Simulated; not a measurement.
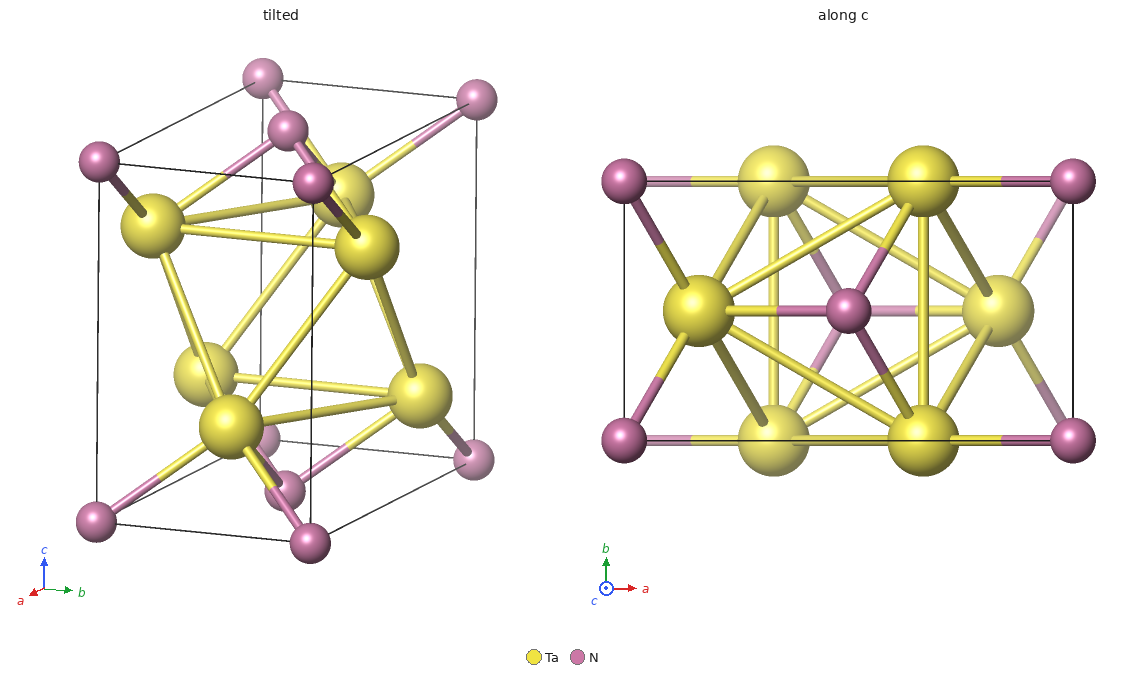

The image is a ball-and-stick drawing of a crystal, viewed slightly off an axis and along the c axis. Lines trace the edges of the conventional unit cell.

Ta2N, space group C2/m (No. 12), a = 5.37 Å, b = 3.10 Å, c = 4.88 Å, α = 90.00°, β = 91.15°, γ = 90.00°.

Calculation details: DFT PBE, scalar-relativistic, plane waves, PAW; an energy cutoff of 420 eV, k-points about 0.13 Å⁻¹ apart, Gaussian smearing of 0.15 eV, no spin polarisation.

Metal or not?

Answer. No gap: in this calculation bands cross the Fermi level.

Under what pressure is the structure?

Answer. The computed pressure is 0.1 GPa, close to zero. The stress isn't hydrostatic: its largest component is 3.1 GPa in size.

Its origin is a structure listed in the Materials Project. The cell was then strained or its atoms displaced on purpose. It went into a calculation with the program.

Run time: the PBE single point behind this (3 atoms in its input) took 44 s (wall time) on one thread of Intel Xeon Platinum 8259CL (Skylake/Cascade Lake), with a peak memory of 0.8 GiB. The host was shared, and the program was a development build.
